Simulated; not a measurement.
# PtSeS: a relaxation, part 2 of 3

Aim: relax the cell and atoms of PtSeS.

DFT PBEsol, scalar-relativistic, plane waves, PAW.

## (3) Full relaxation

Contents of input.yaml:

```yaml
crystal:
  lattice:
    - [3.6824833998, 0.0, 0.0]
    - [-1.8412416999, 3.1891241733, 0.0]
    - [0.0, 0.0, 5.42638]
  atoms:
    - { symbol: Pt, position: [0.33333333, 0.66666667, 0.008069] }
    - { symbol: Se, position: [0.0, 0.0, 0.76167] }
    - { symbol: S, position: [0.66666667, 0.33333333, 0.230261] }
basis:
  ecutwfc: 420
kpoints:
  mp_grid: { grid: [12, 12, 8] }
hamiltonian:
  xc: pbesol
scf:
  occupations: { method: gaussian, width: 0.02 }
output:
  forces: true
  stress: true
  eigenvalues: true
  write_density: true
  write_potential: true
  elf: true
  volumetric_format: npy
relax:
  adjacent_minimum: "off"
  f_tol: 0.005
  max_steps: 80
  cell: { stress_tol: 0.05 }
```

Started as:

```bash
dft run input.yaml --threads 4 --pin off --max-ram 9216MiB --backend cpu --events-out ev --progress --plain --runs-dir out
```

The program printed:

```text
Warning: RAYON_NUM_THREADS=4 ignored (pool sized by the plan → 4); use --threads N
Engine: dft, x86_64-unknown-linux-gnu
Pseudopotentials: kind: paw
Pseudopotential: Pt, paw, valence charge 18, recommended cutoff 420 eV (normal), Pt.paw
Pseudopotential: Se, paw, valence charge 16, recommended cutoff 420 eV (normal), Se.paw
Pseudopotential: S, paw, valence charge 6, recommended cutoff 420 eV (normal), S.paw
Functional definition: PBEsol
  exchange = pbesol_x
  correlation = pbesol_c
Crystal: 3 atoms, lattice volume = 63.727 Å³
Basis set: ecut = 420 eV, 1243 PW (Γ), exchange–correlation on 50×50×80 points (8 copies of the dense FFT grid, shifted against one another)
Bands: 24, of which v1, the nominal top of the filled ones, is band 20 counted from 1 (19 counted from 0)
Symmetry: 6 space group operations
Space group: P3m1 (ITA 156), of the structure as read, at distance tolerance 4.0e-5 Å
k-points: 131 of 1152 (time reversal used)
Non-local potential: Pt, projectors of the file, l = 0: 3, l = 1: 2, l = 2: 2, l = 3: 1
Non-local potential: Se, projectors of the file, l = 0: 2, l = 1: 2, l = 2: 3, l = 3: 1
Non-local potential: S, projectors of the file, l = 0: 2, l = 1: 2, l = 2: 2
PAW form: soft (Blöchl's): semilocal exchange-correlation on the pseudo side does not see the compensation charge
PAW frozen core: Pt, regenerated for the run's functional, and the local potential with it (the file was generated under x = pbe(κ = 0.804, μ = 0.2195149727645171), c = pbe(β = 0.06672455060314922))
PAW frozen core: Se, regenerated for the run's functional, and the local potential with it (the file was generated under x = pbe(κ = 0.804, μ = 0.2195149727645171), c = pbe(β = 0.06672455060314922))
PAW frozen core: S, regenerated for the run's functional, and the local potential with it (the file was generated under x = pbe(κ = 0.804, μ = 0.2195149727645171), c = pbe(β = 0.06672455060314922))
PAW one-centre angular grid: Pt, 590 points (default); XC on 64 Gauss nodes
PAW one-centre angular grid: Se, 590 points (default); XC on 64 Gauss nodes
PAW one-centre angular grid: S, 110 points (default); XC on 64 Gauss nodes
Initial density: superposition of atomic densities (neutral atoms: chi_scale 0, normalization atom), corrected by the library's trained network
Initial wavefunctions: pseudopotential atomic-orbital guess
Functional: x = pbesol(κ = 0.804, μ = 0.12345679012345678), c = pbesol(β = 0.046)
SCF iter   1: F=—  HF=-18694.069018 eV  |F-HF|=—  |Δ(HF+E_count)|=         —  Δρ=3.39e-3  dr2=8.52e-3  ethr=1.77e-3  ⟨swp⟩=5.9  Hψ=13894  notcnv=0
preconditioner: auto → Resta (q_TF=auto, 2.525 Å⁻¹)  ε∞=6.8  [insulator: Δε(μ)=0.398 eV  Ē_g=9.071 eV  σ=0.020 eV  W_gap=1.00  n_scr=22 (ndim 8)  ℏωp=21.8 eV  f_vac=0.058  D(μ)=0.00/eV (n_scr^D=0)  ε∞_Penn≈6.8]
SCF iter   2: F=—  HF=-18694.067985 eV  |F-HF|=—  |Δ(HF+E_count)|=   1.03e-3  Δρ=1.76e-3  dr2=2.40e-3  ethr=2.13e-5  ⟨swp⟩=2.0  Hψ=6075  notcnv=0
SCF iter   3: F=—  HF=-18694.067684 eV  |F-HF|=—  |Δ(HF+E_count)|=   3.01e-4  Δρ=3.78e-4  dr2=1.05e-4  ethr=6.00e-6  ⟨swp⟩=2.0  Hψ=4988  notcnv=0
SCF iter   4: F=—  HF=-18694.067700 eV  |F-HF|=—  |Δ(HF+E_count)|=   1.60e-5  Δρ=1.56e-4  dr2=1.80e-5  ethr=2.63e-7  ⟨swp⟩=2.0  Hψ=5016  notcnv=0
SCF iter   5: F=—  HF=-18694.067709 eV  |F-HF|=—  |Δ(HF+E_count)|=   8.69e-6  Δρ=9.11e-5  dr2=8.87e-6  ethr=4.49e-8  ⟨swp⟩=2.0  Hψ=5193  notcnv=0
SCF iter   6: F=—  HF=-18694.067709 eV  |F-HF|=—  |Δ(HF+E_count)|=   7.34e-7  Δρ=2.23e-5  dr2=3.66e-7  ethr=2.22e-8  ⟨swp⟩=2.1  Hψ=4290  notcnv=0
SCF iter   7: F=—  HF=-18694.067710 eV  |F-HF|=—  |Δ(HF+E_count)|=   3.45e-7  Δρ=1.06e-5  dr2=1.17e-7  ethr=2.50e-10  ⟨swp⟩=9.2  Hψ=22416  notcnv=0
SCF iter   8: F=-18694.067710 eV  HF=-18694.067710 eV  |F-HF|=3.61e-9  |Δ(HF+E_count)|=   7.59e-9  Δρ=3.19e-6  dr2=1.14e-8  ethr=2.50e-10  ⟨swp⟩=8.3  Hψ=19963  notcnv=0
SCF 1 converged in 8 iterations: F = -18694.067710 eV  dr2 = 1.14e-8
relax step   1: F+E_penalty+E_count = -18694.06770981 eV  Δ(F+E_penalty+E_count) = +0.000e0 eV  max|allowed force component| = 5.073e-1 eV/Å  Δτ_max = 0.0000 Å  P = -5.027 GPa  Ω = 63.727 Å³  (8 SCF iters, dr2 threshold 1.00e-7 eV, accepted)
Crystal: 3 atoms, lattice volume = 59.078 Å³
Basis set: ecut = 420 eV, 1145 PW (Γ), exchange–correlation on 50×50×80 points (8 copies of the dense FFT grid, shifted against one another)
Initial density: handed on by an earlier stage of this run
Initial wavefunctions: those handed on with the density
iter 1 solved again at ethr=6.38e-5 eV; its pass at ethr=3.10e-3 eV (dr2=2.55e-2 eV) is discarded
SCF iter   1: F=—  HF=-18694.109528 eV  |F-HF|=—  |Δ(HF+E_count)|=         —  Δρ=6.35e-3  dr2=2.64e-2  ethr=6.38e-5  ⟨swp⟩=1.0  Hψ=16584  notcnv=0
preconditioner: auto → Resta (q_TF=auto, 2.557 Å⁻¹)  ε∞=6.7  [insulator: Δε(μ)=0.434 eV  Ē_g=9.489 eV  σ=0.020 eV  W_gap=1.00  n_scr=22 (ndim 8)  ℏωp=22.7 eV  f_vac=0.029  D(μ)=0.00/eV (n_scr^D=0)  ε∞_Penn≈6.7]
SCF iter   2: F=—  HF=-18694.104910 eV  |F-HF|=—  |Δ(HF+E_count)|=   4.62e-3  Δρ=2.67e-3  dr2=2.14e-3  ethr=6.38e-5  ⟨swp⟩=2.0  Hψ=4572  notcnv=0
SCF iter   3: F=—  HF=-18694.104811 eV  |F-HF|=—  |Δ(HF+E_count)|=   9.98e-5  Δρ=1.39e-3  dr2=5.97e-4  ethr=5.34e-6  ⟨swp⟩=2.4  Hψ=5499  notcnv=0
SCF iter   4: F=—  HF=-18694.104855 eV  |F-HF|=—  |Δ(HF+E_count)|=   4.40e-5  Δρ=2.18e-4  dr2=4.00e-5  ethr=1.49e-6  ⟨swp⟩=2.1  Hψ=5640  notcnv=0
SCF iter   5: F=—  HF=-18694.104872 eV  |F-HF|=—  |Δ(HF+E_count)|=   1.69e-5  Δρ=1.04e-4  dr2=7.99e-6  ethr=9.99e-8  ⟨swp⟩=2.0  Hψ=5197  notcnv=0
SCF iter   6: F=—  HF=-18694.104876 eV  |F-HF|=—  |Δ(HF+E_count)|=   4.86e-6  Δρ=2.62e-5  dr2=4.21e-7  ethr=2.00e-8  ⟨swp⟩=2.0  Hψ=5233  notcnv=0
SCF iter   7: F=-18694.104877 eV  HF=-18694.104877 eV  |F-HF|=3.05e-8  |Δ(HF+E_count)|=   5.09e-7  Δρ=7.88e-6  dr2=4.90e-8  ethr=7.50e-10  ⟨swp⟩=9.1  Hψ=24667  notcnv=0
SCF 2 converged in 7 iterations: F = -18694.104877 eV  dr2 = 4.90e-8
  Residual-converged pass: ⟨swp⟩=1.0  Hψ=3668  notcnv=0  max |occ|·‖R‖ = 7.1e-9 eV (tolerance 1.0e-8 eV)  dr2=4.90e-8  dr2_onsite=1.25e-8  max |Δocc| = 1.0e-47
relax step   2: F+E_penalty+E_count = -18694.10487696 eV  Δ(F+E_penalty+E_count) = -3.717e-2 eV  max|allowed force component| = 4.065e-1 eV/Å  Δτ_max = 0.0237 Å  P = +2.748 GPa  Ω = 59.078 Å³  energy of the carried Pulay correction = +7.731e-4 eV  (7 SCF iters, dr2 threshold 3.00e-7 eV, accepted)
Crystal: 3 atoms, lattice volume = 59.601 Å³
Basis set: ecut = 420 eV, 1157 PW (Γ), exchange–correlation on 50×50×80 points (8 copies of the dense FFT grid, shifted against one another)
iter 1 solved again at ethr=5.66e-6 eV; its pass at ethr=3.10e-3 eV (dr2=2.26e-3 eV) is discarded
SCF iter   1: F=—  HF=-18694.122862 eV  |F-HF|=—  |Δ(HF+E_count)|=         —  Δρ=2.61e-3  dr2=2.79e-3  ethr=5.66e-6  ⟨swp⟩=2.3  Hψ=18429  notcnv=0
preconditioner: auto → Resta (q_TF=auto, 2.553 Å⁻¹)  ε∞=6.8  [insulator: Δε(μ)=0.191 eV  Ē_g=9.371 eV  σ=0.020 eV  W_gap=1.00  n_scr=22 (ndim 8)  ℏωp=22.6 eV  f_vac=0.032  D(μ)=0.00/eV (n_scr^D=0)  ε∞_Penn≈6.8]
SCF iter   2: F=—  HF=-18694.122373 eV  |F-HF|=—  |Δ(HF+E_count)|=   4.89e-4  Δρ=1.25e-3  dr2=4.56e-4  ethr=5.66e-6  ⟨swp⟩=2.0  Hψ=4580  notcnv=0
SCF iter   3: F=—  HF=-18694.122323 eV  |F-HF|=—  |Δ(HF+E_count)|=   5.03e-5  Δρ=6.19e-4  dr2=1.26e-4  ethr=1.14e-6  ⟨swp⟩=2.0  Hψ=4851  notcnv=0
SCF iter   4: F=—  HF=-18694.122318 eV  |F-HF|=—  |Δ(HF+E_count)|=   5.00e-6  Δρ=9.62e-5  dr2=7.89e-6  ethr=3.14e-7  ⟨swp⟩=2.0  Hψ=4556  notcnv=0
SCF iter   5: F=—  HF=-18694.122318 eV  |F-HF|=—  |Δ(HF+E_count)|=   7.57e-7  Δρ=4.62e-5  dr2=1.91e-6  ethr=1.97e-8  ⟨swp⟩=2.0  Hψ=5240  notcnv=0
SCF iter   6: F=-18694.122319 eV  HF=-18694.122318 eV  |F-HF|=1.34e-7  |Δ(HF+E_count)|=   1.61e-7  Δρ=1.33e-5  dr2=8.82e-8  ethr=7.50e-10  ⟨swp⟩=6.6  Hψ=22317  notcnv=0
SCF 3 converged in 6 iterations: F = -18694.122319 eV  dr2 = 8.82e-8
relax step   3: F+E_penalty+E_count = -18694.12231863 eV  Δ(F+E_penalty+E_count) = -1.744e-2 eV  max|allowed force component| = 5.753e-2 eV/Å  Δτ_max = 0.0159 Å  P = -0.025 GPa  Ω = 59.601 Å³  energy of the carried Pulay correction = +6.832e-4 eV  (6 SCF iters, dr2 threshold 3.00e-7 eV, accepted)
[... 12 lines left out ...]
relax step   4: F+E_penalty+E_count = -18694.13309508 eV  Δ(F+E_penalty+E_count) = -1.078e-2 eV  max|allowed force component| = 5.952e-2 eV/Å  Δτ_max = 0.0447 Å  P = -0.373 GPa  Ω = 58.023 Å³  energy of the carried Pulay correction = +9.569e-4 eV  (6 SCF iters, dr2 threshold 3.00e-7 eV, accepted)
[... 12 lines left out ...]
relax step   5: F+E_penalty+E_count = -18694.14321005 eV  Δ(F+E_penalty+E_count) = -1.011e-2 eV  max|allowed force component| = 8.095e-2 eV/Å  Δτ_max = 0.0534 Å  P = +0.277 GPa  Ω = 55.592 Å³  energy of the carried Pulay correction = +1.393e-3 eV  (6 SCF iters, dr2 threshold 3.00e-7 eV, accepted)
[... 12 lines left out ...]
relax step   6: F+E_penalty+E_count = -18694.14321649 eV  Δ(F+E_penalty+E_count) = -6.440e-6 eV  max|allowed force component| = 3.148e-2 eV/Å  Δτ_max = 0.0206 Å  P = +0.239 GPa  Ω = 55.087 Å³  energy of the carried Pulay correction = +1.485e-3 eV  (6 SCF iters, dr2 threshold 3.00e-7 eV, rejected (line search))
[... 12 lines left out ...]
relax step   7: F+E_penalty+E_count = -18694.14361620 eV  Δ(F+E_penalty+E_count) = -4.061e-4 eV  max|allowed force component| = 1.584e-3 eV/Å  Δτ_max = 0.0092 Å  P = +0.012 GPa  Ω = 55.485 Å³  energy of the carried Pulay correction = +1.412e-3 eV  (8 SCF iters, accepted)
Basis set: ecut = 420 eV, 1071 PW (Γ), exchange–correlation on 50×50×64 points (8 copies of the dense FFT grid, shifted against one another)
Initial wavefunctions: pseudopotential atomic-orbital guess (no wavefunctions were taken with the density)
iter 1 solved again at ethr=1.03e-7 eV; its pass at ethr=3.10e-3 eV (dr2=4.13e-5 eV) is discarded
SCF iter   1: F=—  HF=-18694.142324 eV  |F-HF|=—  |Δ(HF+E_count)|=         —  Δρ=2.23e-4  dr2=3.70e-6  ethr=1.03e-7  ⟨swp⟩=3.0  Hψ=21681  notcnv=0
preconditioner: auto → Resta (q_TF=auto, 2.583 Å⁻¹)  ε∞=7.2  [insulator: Δε(μ)=0.039 eV  Ē_g=9.427 eV  σ=0.020 eV  W_gap=0.77  n_scr=20 (ndim 8)  ℏωp=23.4 eV  f_vac=0.008  D(μ)=0.32/eV (n_scr^D=0)  ε∞_Penn≈7.2]
SCF iter   2: F=—  HF=-18694.142355 eV  |F-HF|=—  |Δ(HF+E_count)|=   3.04e-5  Δρ=1.14e-4  dr2=9.30e-7  ethr=9.24e-9  ⟨swp⟩=2.7  Hψ=5851  notcnv=0
SCF iter   3: F=—  HF=-18694.142356 eV  |F-HF|=—  |Δ(HF+E_count)|=   9.55e-7  Δρ=1.74e-5  dr2=2.38e-8  ethr=2.33e-9  ⟨swp⟩=2.5  Hψ=5563  notcnv=0
SCF iter   4: F=—  HF=-18694.142356 eV  |F-HF|=—  |Δ(HF+E_count)|=   2.56e-8  Δρ=2.70e-6  dr2=1.50e-9  ethr=5.96e-11  ⟨swp⟩=2.1  Hψ=5615  notcnv=0
SCF iter   5: F=—  HF=-18694.142356 eV  |F-HF|=—  |Δ(HF+E_count)|=  1.82e-11  Δρ=4.80e-7  dr2=8.55e-11  ethr=3.75e-12  ⟨swp⟩=2.5  Hψ=5809  notcnv=0
SCF iter   6: F=-18694.142356 eV  HF=-18694.142356 eV  |F-HF|=3.64e-12  |Δ(HF+E_count)|=  7.28e-12  Δρ=6.33e-8  dr2=3.50e-12  ethr=1.00e-12  ⟨swp⟩=5.4  Hψ=13318  notcnv=0
SCF 8 converged in 6 iterations: F = -18694.142356 eV  dr2 = 3.50e-12
relax step   8: F+E_penalty+E_count = -18694.14235572 eV  Δ(F+E_penalty+E_count) = +1.260e-3 eV  max|allowed force component| = 1.654e-3 eV/Å  Δτ_max = 0.0000 Å  P = +0.013 GPa  Ω = 55.485 Å³  stress off target by 2.06e-2 GPa  SCF on the basis re-selected at this cell (its energy is not comparable with the rows above)  (6 SCF iters)
basis re-selected at this cell: Δ(F+E_penalty+E_count) = +1.260e-3 eV, ΔP = +0.001 GPa vs the last step (what re-selecting the basis moved, of the pressure what is left beyond the Pulay correction that the steps carried, after the strain that the cell walked since its last selection, with what the two solves' SCF thresholds leave and, on support functions, any second-order correction that the steps lacked; it is no measure of the basis error at this ecutwfc). The dense FFT grid was sized anew with the basis: this SCF ran on 25×25×32 points, the steps before it on 25×25×40, so part of this shift can come from that change (see relax.cell in the input reference). This SCF's stress stands 2.06e-2 GPa from its target on what of the cell is left free (relax.cell.stress_tol is 5.00e-2 GPa) and its largest allowed force component is 1.65e-3 eV/Å (relax.f_tol is 5.00e-3 eV/Å): within both
SCF converged after 6 iterations
Free energy (F): -18694.142356 eV
Harris-Foulkes:  -18694.142356 eV  (|F-HF|=3.64e-12)
Internal energy: -18694.142291 eV  (E = F + TS)
E sigma→0 (E₀):  -18694.142324 eV
Entropy (-TS):   -0.000064 eV (-0.021 meV/atom)
Fermi energy:    13.081109 eV
--- Per-component energies (eV) ---
  E_band       = -621.692348
  E_kinetic    = 862.603644
  E_local      = -4863.873378  (includes V_loc(G=0)·N_el)
  E_nonlocal   = -360.793200
  E_hartree    = 2154.216324
  E_xc         = -460.126937
  E_vxc        = -488.381782  (∫ρ·V_xc dr)
  E_paw        = -11768.885217  (= ΣΔE_a)
  E_vpaw       = -79.679845  (= ΣTr[D̂ρ^β])
  E_aug_tail   = -0.000409  (compensation charges beyond the density's cutoff)
  E_ewald      = -4258.640499
  E_core_change = 1.357381  (= ΣΔE_core)
  E_smearing   = -0.000064  (= −TS)
  E_closure    = 0.000000  (closes the sum)
  Σ components = -18694.142356   (vs F -18694.142356, Δ=0.00e0)
--- Forces (eV/Å), atoms counted from 1 ---
  atom   1  Pt    -0.00000000    -0.00000000     0.00165322
  atom   2  Se     0.00000000    -0.00000000    -0.00141385
  atom   3  S      0.00000000     0.00000000    -0.00024069
  max |Σ_I F_I| component: 1.31e-6 eV/Å
--- Stress (GPa, compression-positive) ---
        0.020561       0.000000       0.000000
        0.000000       0.020561       0.000000
        0.000000       0.000000      -0.002479
  P = ⅓ Tr σ = 0.0129 GPa (0.129 kbar)
--- Band table (eV; the first three rows and the last of 131) ---
  k-point 0: bands = ["-86.6515", "-40.8574", "-40.8574", "-40.7556", "-35.6786", "-35.6786", "-35.6583", "-35.6583", "-35.6500", "-2.8498", "0.4533", "5.5981", "6.2740", "6.2740", "8.9536", "8.9536", "10.5275", "11.7409", "11.7409", "13.4263", "14.2466", "14.2466", "16.3486", "17.5462"]
  k-point 1: bands = ["-86.6515", "-40.8574", "-40.8574", "-40.7556", "-35.6786", "-35.6786", "-35.6583", "-35.6583", "-35.6500", "-2.7770", "0.2532", "5.8592", "6.2849", "6.2849", "8.9443", "8.9443", "10.5058", "11.6426", "11.6426", "13.0487", "14.4085", "14.4085", "16.5325", "17.9025"]
  k-point 2: bands = ["-86.6515", "-40.8574", "-40.8574", "-40.7557", "-35.6786", "-35.6786", "-35.6583", "-35.6583", "-35.6500", "-2.5681", "-0.2255", "6.3116", "6.3116", "6.5093", "8.9234", "8.9234", "10.4098", "11.4311", "11.4311", "12.2724", "14.7930", "14.7930", "17.0260", "18.6477"]
  k-point 130: bands = ["-86.6512", "-40.8675", "-40.8665", "-40.7543", "-35.6787", "-35.6782", "-35.6586", "-35.6578", "-35.6496", "-0.7474", "-0.4545", "6.1982", "6.3096", "6.6825", "8.3555", "8.4548", "8.5950", "9.3710", "10.4202", "10.5699", "14.9016", "15.3956", "19.3868", "20.5568"]
--- Relaxed structure (7 steps of the walk, 6 accepted, 1 SCFs on fresh bases) ---
  F+E_penalty+E_count = -18694.14235572 eV   max|allowed force component| = 1.654e-3 eV/Å   (the final SCF, on the basis selected at the relaxed cell)
  cell:  # Å, volume = 55.4848 Å³
    - [3.6670878459436422, -5.697499468606421e-19, 1.719693560057609e-17]
    - [-1.8335439229718211, 3.17579123249635, -8.598467800288126e-18]
    - [2.5340808707640972e-17, -1.3928153365244692e-31, 4.764317215089819]
  atoms:
    - { symbol: Pt, position: [0.3333333333333333, 0.6666666666666666, 0.009298240257366527] }
    - { symbol: Se, position: [1.3857219409847883e-18, -4.061265153787097e-33, 0.7362592365832665] }
    - { symbol: S, position: [0.6666666666666666, 0.3333333333333333, 0.254442523159367] }
```

It took 22 s on 4 threads of Intel Xeon 6975P-C (Granite Rapids), shared host; peak memory 0.6 GiB.

Relaxation path:

```csv
step,E - E(step 1) (eV/cell),largest force component (eV/Å),pressure (GPa),volume (Å³)
1,0.0000,0.5073,-5.03,63.73
2,-0.0372,0.4065,2.75,59.08
3,-0.0546,0.0575,-0.03,59.60
4,-0.0654,0.0595,-0.37,58.02
5,-0.0755,0.0810,0.28,55.59
6,-0.0755,0.0315,0.24,55.09
7,-0.0759,0.0016,0.01,55.48
8,-0.0746,0.0017,0.01,55.48
```

Step 1 is the start. Step 8 repeats the geometry before it on a plane-wave basis chosen anew for that cell, so its energy need not be comparable with the rows above. Step 6 was tried and not accepted.

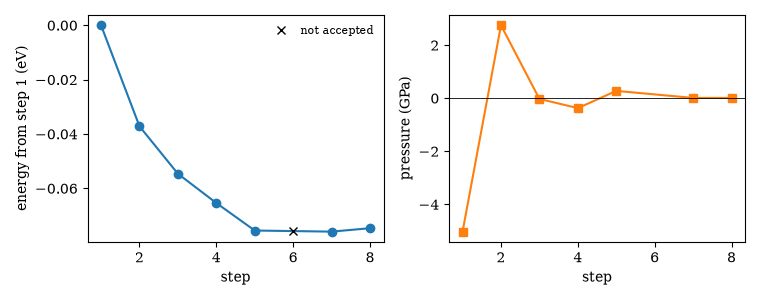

Energy and pressure along the relaxation.

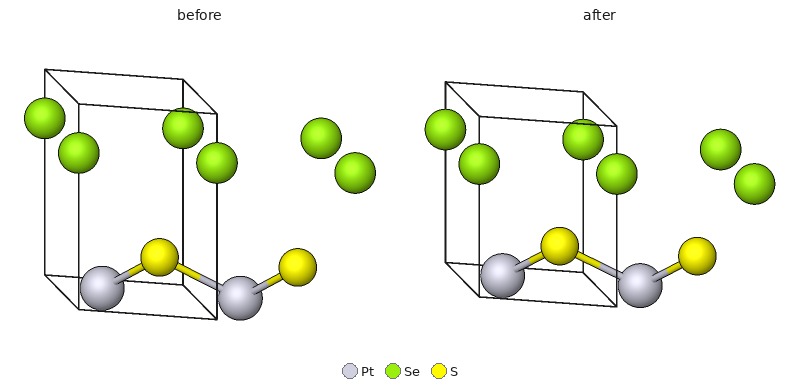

The structure before (left) and after (right) the relaxation, drawn at the same scale.

|  | before | after | change |
| --- | --- | --- | --- |
| a (Å) | 3.682 | 3.667 | -0.4 % |
| b (Å) | 3.682 | 3.667 | -0.4 % |
| c (Å) | 5.426 | 4.764 | -12.2 % |
| volume (Å³/atom) | 21.24 | 18.49 | -12.9 % |
| shortest distance (Å) | 2.444 | 2.418 | -1.1 % |
| space group (0.01 Å) | P3m1 | P3m1 | same |

The run keeps the 6 symmetry operations of the start, so it could not have lowered the symmetry.

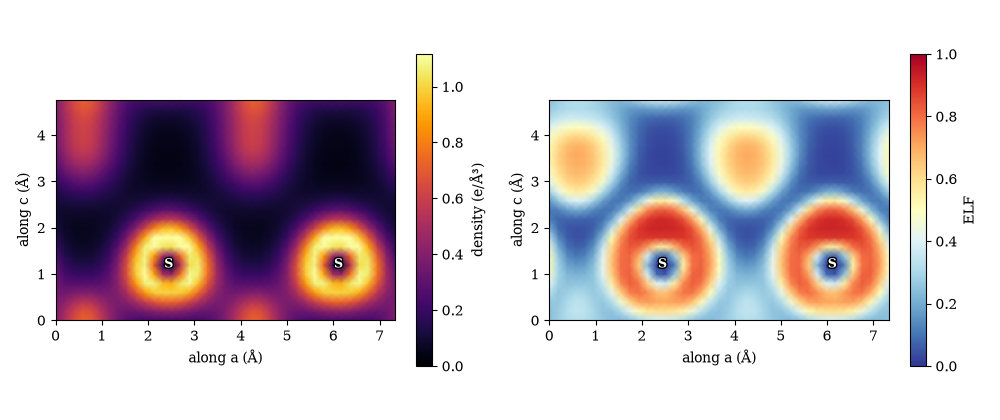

Density (left) and ELF (right) in a lattice plane of the grid's cell (edges 3.67 and 4.76 Å, at 0.333 of the third edge), which holds S. Only atoms in the plane are labelled. Both are smooth fields of the valence electrons: close to the nuclei they are not physical.

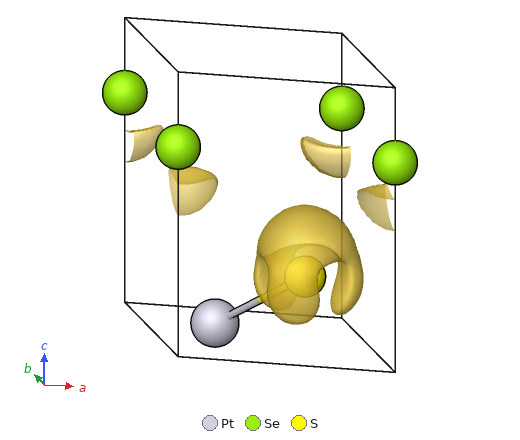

Surface of ELF = 0.82, drawn in one cell.

Maxima of ELF outside the ion cores: 0.92 in the shell around S, 0.8 Å from S; 0.88 beside Se, off the lines to its neighbours, 0.9 Å from Se; 0.79 on the Se–Pt line, 0.9 Å from Se.

## (4) Changed: ecutrho_ratio 4, accuracy medium, ecutwfc left out

Changes to input.yaml since step 3:

```diff
@@ -10,3 +10,3 @@
 basis:
-  ecutwfc: 420
+  ecutrho_ratio: 4
 kpoints:
@@ -19,8 +19,4 @@
   forces: true
+  eigenvalues: true
   stress: true
-  eigenvalues: true
-  write_density: true
-  write_potential: true
-  elf: true
-  volumetric_format: npy
 relax:
@@ -30 +26,2 @@
   cell: { stress_tol: 0.05 }
+accuracy: medium
```

Started as:

```bash
dft run input.yaml --threads 4 --pin off --max-ram 9216MiB --backend cpu --events-out ev --progress --plain --runs-dir out
```

The program printed (excerpt; [...] marks lines left out):

```text
Warning: RAYON_NUM_THREADS=4 ignored (pool sized by the plan → 4); use --threads N
[...]
[... 5 set-up lines as earlier in the session ...]
[...]
Crystal: 3 atoms, lattice volume = 63.727 Å³
[...]
  cell:  # Å, volume = 55.4848 Å³
    - [3.6670879865684753, -5.697447426963896e-19, 1.719694213990804e-17]
    - [-1.8335439932842377, 3.175791354281028, -8.598471069954062e-18]
    - [2.534081834377401e-17, -7.892910955257636e-32, 4.764316747486223]
  atoms:
    - { symbol: Pt, position: [0.33333333333333337, 0.6666666666666667, 0.009298224295521134] }
    - { symbol: Se, position: [1.3857221719311114e-18, -2.4642703473412844e-33, 0.7362592323482736] }
    - { symbol: S, position: [0.6666666666666667, 0.33333333333333337, 0.2544425433562051] }
```

Wall time 20 s (4 threads of Intel Xeon 6975P-C (Granite Rapids), shared host); peak memory 0.6 GiB.

| run | ending | energy change | pressure (GPa) | gap (eV) | force (eV/Å) | cycles | time |
| --- | --- | --- | --- | --- | --- | --- | --- |
| step 3 | converged | 0 | 0.0 | 0.00 | 0.00 | - | 22 s |
| variant | converged | 0.0 meV/atom | 0.0 | 0.00 | 0.00 | - | 20 s |

The changed keys (ecutrho_ratio, accuracy and ecutwfc) make no visible difference here (energy 0.0 meV/atom).

[end of part 2 of 3]
